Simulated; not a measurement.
**Run report: MoTe₂, geometry relaxation (part 2 of 2)**

The same run, continued: MoTe₂ (slab, 9 atoms in the cell); DFT PBE+D3(BJ), scalar-relativistic, plane waves, PAW, no spin polarisation; cutoff 420 eV, 9×9×1 k-mesh, fixed occupations. The structure derives from an entry of the Crystallography Open Database.

Geometry of the input (Å; fractional positions):
```
3.4992  0.0000  0.0000
-1.7496  3.0304  0.0000
0.0000  0.0000  60.6738
Te 0.3333  0.6667  0.3571
Mo 0.6667  0.3333  0.3871
Te 0.3333  0.6667  0.4171
Te 0.6667  0.3333  0.4701
Mo 0.3333  0.6667  0.5000
Te 0.6667  0.3333  0.5299
Te 0.3333  0.6667  0.5829
Mo 0.6667  0.3333  0.6129
Te 0.3333  0.6667  0.6429
```

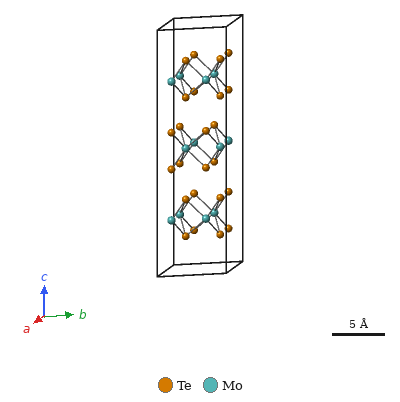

Figure 1. The geometry at step 1 of the log (ball-and-stick view of the 2 × 2 repeat of the cell, with the vacuum cut short, seen slightly off an axis).

Output, continued
```
relax step   2: F+E_penalty+E_count = -56754.53694123 eV  Δ(F+E_penalty+E_count) = -1.445e-8 eV  max|allowed force component| = 9.549e-4 eV/Å  Δτ_max = 0.0000 Å  P = -0.001 N/m  Ω = 643.376 Å³  fix = [c, alpha, beta]  reactions: c +0.000 N/m  stress off target by 6.67e-4 N/m on what of the cell is left free  SCF on the basis re-selected at this cell (its energy is not comparable with the rows above)  (10 SCF iters)
basis re-selected at this cell: Δ(F+E_penalty+E_count) = -1.445e-8 eV, ΔP = +0.000 N/m vs the last step (what re-selecting the basis moved, of the pressure what is left beyond the Pulay correction that the steps carried, after the strain that the cell walked since its last selection, with what the two solves' SCF thresholds leave and, on support functions, any second-order correction that the steps lacked; it is no measure of the basis error at this ecutwfc). This SCF's stress stands 6.67e-4 N/m from its target on what of the cell is left free (relax.cell.stress_2d_tol is 5.00e-3 N/m) and its largest allowed force component is 9.55e-4 eV/Å (relax.f_tol is 1.50e-3 eV/Å): within both
WARN: The input density's exchange-correlation potential varies sharply where the density is thin. Do not read a vacuum level from v_tot or v_xc, or from such a field of the output density. On a cell that repeats whose density bears no net charge and no dipole along the vacuum's axis use v_es (v_loc + v_h of the components); under efield.dipole_correction with no amplitude use v_es + v_field, which holds any external_charges[].barrier, or the levels of the report's work_function block, which leave it out; under a non-zero efield.amplitude the vacuum is tilted and has no level; on a cell that repeats and bears such a dipole with no correction it is tilted too, and efield.dipole_correction with no amplitude gives each side of its ramp a level where efield: is served; in a cell that repeats whose density bears a net charge (total_charge, or a fill off its count) it is curved and has none; of a slab under crystal.periodic whose density bears no net charge use v_es, which has a level on each side, short of where the two are joined; of another it falls or rises all the way out and has none; of a slab beside external_charges read slab_vacuum_level instead, which it has where they leave it neutral. The grid or the basis barely resolves most such structure, and the values can differ between equally converged runs; as a rule a tighter scf.convergence.dr2_threshold does not remove it. Where the density itself ripples (under the LDA too) a higher basis.ecutwfc lessens it. The files hold the spikes' plane waves up to the density's cutoff. Files: v_tot and the like, and their columns of v_z.tsv (output.write_potential); v_xc and the like, and their columns of v_comp_z.tsv (output.write_potential_components); where files of the output density stand in their place, no point of their own thin density is over the threshold below, and this is of outcome.potential() and, of a run that writes arrays (npy), the arrays of these names. Measured: with its Gaussian average of σ = 0.25 Å subtracted twice, the exchange-correlation potential is over 0.1 eV at 4 of the grid points where the equally averaged density (valence and model cores) is under 1e-3 e/Å³, and 0.143 eV at the most among them, at an averaged density of 1.3e-9 e/Å³. See output.write_potential in the manual, Limitations
dispersion: the relaxed geometry stands within reach of a switch of an atom's C6, across which e_disp changes (each atom's share, over what another start of this relaxation can change, counted as every distance, over a cell that relax.cell.fix or crystal.periodic holds in part: site 1 (Mo), some 0.19 eV, crossed with farther neighbours; site 4 (Mo), some 0.22 eV, crossed with farther neighbours; site 7 (Mo), some 0.19 eV, crossed with farther neighbours; some 0.60 eV in sum): a start on the other side of the switch can end at another minimum, lower or higher, and the walk did not compare the two: the deck asks for no search across the switch (relax.adjacent_minimum is not search) (hamiltonian.dispersion, Limitations)
SCF converged after 10 iterations
Free energy (F): -56754.536941 eV
Harris-Foulkes:  -56754.536941 eV  (|F-HF|=3.49e-10)
Internal energy: -56754.536941 eV  (E = F + TS)
E sigma→0 (E₀):  -56754.536941 eV
Fermi energy:    -4.642786 eV
--- Per-component energies (eV) ---
  E_band       = -4083.471336
  E_kinetic    = 2415.063697
  E_local      = -1385170.494756  (includes V_loc(G=0)·N_el)
  E_nonlocal   = -1428.956127
  E_hartree    = 692066.419421
  E_xc         = -1299.344568
  E_vxc        = -1316.323874  (∫ρ·V_xc dr)
  E_paw        = -37580.932104  (= ΣΔE_a)
  E_vpaw       = -2715.598151  (= ΣTr[D̂ρ^β])
  E_aug_tail   = -0.000883  (compensation charges beyond the density's cutoff)
  E_ewald      = 674248.213907
  E_disp       = -4.505528  (pairwise vdW)
  E_smearing   = -0.000000  (= −TS)
  E_closure    = -0.000000  (closes the sum)
  Σ components = -56754.536941   (vs F -56754.536941, Δ=0.00e0)
--- Forces (eV/Å), atoms counted from 1 ---
  atom   1  Te     0.00000000     0.00000000    -0.00095489
  atom   2  Mo    -0.00000000    -0.00000000     0.00087317
  atom   3  Te     0.00000000     0.00000000    -0.00019218
  atom   4  Te    -0.00000000    -0.00000000    -0.00022914
  atom   5  Mo     0.00000000     0.00000000     0.00000000
  atom   6  Te    -0.00000000    -0.00000000     0.00022914
  atom   7  Te     0.00000000     0.00000000     0.00019218
  atom   8  Mo    -0.00000000    -0.00000000    -0.00087317
  atom   9  Te     0.00000000     0.00000000     0.00095489
  max |Σ_I F_I| component: 3.24e-17 eV/Å
--- 2D stress c σ (N/m, compression-positive) ---
       -0.000667       0.000000       0.000000
       -0.000000      -0.000667       0.000000
        0.000000       0.000000       0.000000
  P = ½ c Tr σ = -0.0007 N/m
--- Band table (eV; the first three rows and the last of 12) ---
  k-point 0: bands = ["-65.4785", "-65.4762", "-65.4762", "-41.4064", "-41.4064", "-41.3956", "-41.3956", "-41.3916", "-41.3916", "-41.3916", "-41.3916", "-41.3707", "-41.3707", "-41.3707", "-41.3707", "-41.3423", "-41.3423", "-41.3323", "-41.3323", "-41.3274", "-41.3274", "-41.3272", "-41.3272", "-41.3229", "-41.3147", "-41.3090", "-41.3089", "-41.2978", "-41.2978", "-41.2978", "-41.2978", "-41.2757", "-41.2756", "-39.6506", "-39.6503", "-39.6503", "-39.4893", "-39.4893", "-39.4841", "-39.4841", "-39.4841", "-39.4841", "-17.7808", "-17.6244", "-17.4524", "-16.8915", "-16.6316", "-16.4358", "-10.5447", "-10.0368", "-9.4396", "-7.5929", "-6.7395", "-6.4472", "-6.4472", "-6.4260", "-6.4260", "-6.4231", "-6.4231", "-5.8610", "-5.6729", "-5.6729", "-5.6464", "-5.6464", "-5.6352", "-5.6352", "-5.6072", "-4.7141", "-4.6428", "-1.7462 (-1.7462°)", "-1.7462 (-1.7462°)", "-1.6875 (-1.6875°)", "-1.6875 (-1.6875°)", "-1.5953 (-1.5953°)", "-1.5953 (-1.5953°)", "-1.4668 (-1.4668°)", "-1.4668 (-1.4668°)", "-1.3441 (-1.3441°)", "-1.3441 (-1.3441°)", "-1.2591 (-1.2591°)", "-1.2591 (-1.2591°)", "-0.5573", "-0.5508"]
  k-point 1: bands = ["-65.4774", "-65.4751", "-65.4751", "-41.4053", "-41.4035", "-41.3975", "-41.3930", "-41.3914", "-41.3914", "-41.3888", "-41.3888", "-41.3717", "-41.3717", "-41.3680", "-41.3680", "-41.3432", "-41.3430", "-41.3356", "-41.3326", "-41.3292", "-41.3290", "-41.3281", "-41.3278", "-41.3216", "-41.3132", "-41.3079", "-41.3078", "-41.3002", "-41.3002", "-41.2983", "-41.2983", "-41.2743", "-41.2743", "-39.6422", "-39.6419", "-39.6419", "-39.5066", "-39.5014", "-39.5014", "-39.4925", "-39.4873", "-39.4873", "-17.6039", "-17.4496", "-17.2777", "-16.7579", "-16.5058", "-16.3182", "-10.3529", "-9.8554", "-9.2578", "-7.6889", "-6.9593", "-6.8252", "-6.8100", "-6.7929", "-6.3834", "-6.3077", "-6.2821", "-6.2747", "-5.9032", "-5.8701", "-5.8542", "-5.7412", "-5.7211", "-5.5143", "-5.5031", "-4.8116", "-4.7305", "-2.2812", "-2.2808", "-2.2329", "-2.2311", "-2.1522", "-2.1192", "-1.9328", "-1.8230", "-1.6273 (-1.6273°)", "-1.5716 (-1.5716°)", "-1.4501 (-1.4501°)", "-1.3969 (-1.3969°)", "-0.3201", "-0.3173"]
  k-point 2: bands = ["-65.4744", "-65.4721", "-65.4721", "-41.4032", "-41.4023", "-41.3962", "-41.3921", "-41.3921", "-41.3864", "-41.3816", "-41.3816", "-41.3737", "-41.3737", "-41.3613", "-41.3613", "-41.3456", "-41.3446", "-41.3432", "-41.3335", "-41.3334", "-41.3333", "-41.3299", "-41.3294", "-41.3187", "-41.3094", "-41.3072", "-41.3072", "-41.3029", "-41.3029", "-41.2996", "-41.2996", "-41.2710", "-41.2710", "-39.6211", "-39.6207", "-39.6207", "-39.5502", "-39.5449", "-39.5449", "-39.5007", "-39.4955", "-39.4955", "-17.0997", "-16.9541", "-16.7852", "-16.3782", "-16.1516", "-15.9892", "-9.8563", "-9.4102", "-8.8366", "-8.0277", "-7.8801", "-7.7578", "-7.7222", "-7.4689", "-7.3083", "-6.4026", "-6.3577", "-6.3287", "-6.1552", "-5.9952", "-5.9354", "-5.8919", "-5.8723", "-5.6982", "-5.6520", "-5.4465", "-5.3792", "-3.2962", "-3.1522", "-2.9557", "-2.6971", "-2.6253", "-2.4687", "-2.4611", "-2.3089", "-2.1474", "-1.4847", "-1.2729", "-1.1123 (-1.1123°)", "0.2367", "0.2441"]
  k-point 11: bands = ["-65.4673", "-65.4650", "-65.4650", "-41.4110", "-41.3932", "-41.3932", "-41.3885", "-41.3830", "-41.3824", "-41.3748", "-41.3748", "-41.3617", "-41.3611", "-41.3611", "-41.3565", "-41.3565", "-41.3504", "-41.3438", "-41.3432", "-41.3379", "-41.3377", "-41.3346", "-41.3345", "-41.3149", "-41.3076", "-41.3076", "-41.3054", "-41.3053", "-41.3009", "-41.2993", "-41.2992", "-41.2641", "-41.2641", "-39.6083", "-39.6029", "-39.6029", "-39.5712", "-39.5707", "-39.5707", "-39.5663", "-39.5610", "-39.5610", "-15.1868", "-15.1542", "-15.1541", "-15.0146", "-14.9748", "-14.9747", "-9.5984", "-9.4794", "-9.4214", "-9.3689", "-9.3585", "-9.3426", "-8.8900", "-8.7157", "-8.5941", "-8.3515", "-8.2443", "-8.0338", "-7.7663", "-7.5267", "-7.4734", "-6.6806", "-6.6012", "-6.5539", "-4.9718", "-4.8620", "-4.7494", "-3.6350", "-3.6297", "-3.6235", "-3.4850", "-3.0682", "-2.6510", "-2.3238", "-2.2958", "-2.2426", "-0.9487", "-0.8717", "-0.7175", "-0.2386", "0.3486"]
  ° read free of the cell's end (the report's vacuum.weakly_bound_levels)
--- Relaxed structure (1 steps of the walk, 1 accepted, 1 SCFs on fresh bases) ---
  F+E_penalty+E_count = -56754.53694123 eV   max|allowed force component| = 9.549e-4 eV/Å   (the final SCF, on the basis selected at the relaxed cell)
  cell:  # Å, volume = 643.3760 Å³
    - [3.499182635112717, 2.8867444561883315e-11, 0.0]
    - [-1.7495913175813584, 3.030381054474553, 0.0]
    - [0.0, 0.0, 60.6737704938]
  atoms:
    - { symbol: Te, position: [0.3333333333333333, 0.6666666666666667, 0.3571499685000001] }
    - { symbol: Mo, position: [0.6666666666666667, 0.33333333333333337, 0.38709058530000007] }
    - { symbol: Te, position: [0.3333333333333333, 0.6666666666666667, 0.417065608] }
    - { symbol: Te, position: [0.6666666666666667, 0.33333333333333337, 0.47006505900000006] }
    - { symbol: Mo, position: [0.3333333333333333, 0.6666666666666667, 0.5] }
    - { symbol: Te, position: [0.6666666666666667, 0.33333333333333337, 0.529934941] }
    - { symbol: Te, position: [0.3333333333333333, 0.6666666666666667, 0.582934392] }
    - { symbol: Mo, position: [0.6666666666666667, 0.33333333333333337, 0.6129094147] }
    - { symbol: Te, position: [0.3333333333333333, 0.6666666666666667, 0.6428500315000001] }
```

Trajectory as extended XYZ (Å, eV, eV/Å), 2 frames, from step=1 to step=2
```
9
Lattice="3.4992 0.0000 0.0000 -1.7496 3.0304 0.0000 0.0000 0.0000 60.6738" Properties=species:S:1:pos:R:3:forces:R:3 step=1 energy=-56754.53694
Te    0.0000    2.0203   21.6696    0.0000   0.0000  -0.0009
Mo    1.7496    1.0101   23.4862    0.0000   0.0000   0.0009
Te    0.0000    2.0203   25.3049    0.0000   0.0000  -0.0002
Te    1.7496    1.0101   28.5206    0.0000   0.0000  -0.0002
Mo    0.0000    2.0203   30.3369    0.0000   0.0000   0.0000
Te    1.7496    1.0101   32.1532    0.0000   0.0000   0.0002
Te    0.0000    2.0203   35.3688    0.0000   0.0000   0.0002
Mo    1.7496    1.0101   37.1875    0.0000   0.0000  -0.0009
Te    0.0000    2.0203   39.0041    0.0000   0.0000   0.0009
9
Lattice="3.4992 0.0000 0.0000 -1.7496 3.0304 0.0000 0.0000 0.0000 60.6738" Properties=species:S:1:pos:R:3:forces:R:3 step=2 energy=-56754.53694
Te    0.0000    2.0203   21.6696    0.0000   0.0000  -0.0010
Mo    1.7496    1.0101   23.4862    0.0000   0.0000   0.0009
Te    0.0000    2.0203   25.3049    0.0000   0.0000  -0.0002
Te    1.7496    1.0101   28.5206    0.0000   0.0000  -0.0002
Mo    0.0000    2.0203   30.3369    0.0000   0.0000   0.0000
Te    1.7496    1.0101   32.1532    0.0000   0.0000   0.0002
Te    0.0000    2.0203   35.3688    0.0000   0.0000   0.0002
Mo    1.7496    1.0101   37.1875    0.0000   0.0000  -0.0009
Te    0.0000    2.0203   39.0041    0.0000   0.0000   0.0010
```

Key numbers

| quantity | value |
| --- | --- |
| outcome | converged |
| electrons treated | 138 |
| free energy | −56754.5369 eV |
| vacuum level above the Fermi level, top face | 4.64 eV |
| vacuum level above the Fermi level, bottom face | 4.64 eV |
| Fermi energy | −4.643 eV |
| gap on the k-point mesh | 0.80 eV |
| final volume | 643.38 Å³ |
| vacuum level above the Fermi level (upper face) | 4.64 eV |
| largest force (length of the vector) at the end | 0.001 eV/Å |
| hardware | 8 threads of Arm Neoverse V2, 24 GiB of memory available, shared host |
| wall time | 33 s (CPU time 4.2 min) |
| peak memory | 2.4 GiB |

Notes

Notes on the run: the exchange-correlation potential is rough where the density is thin.
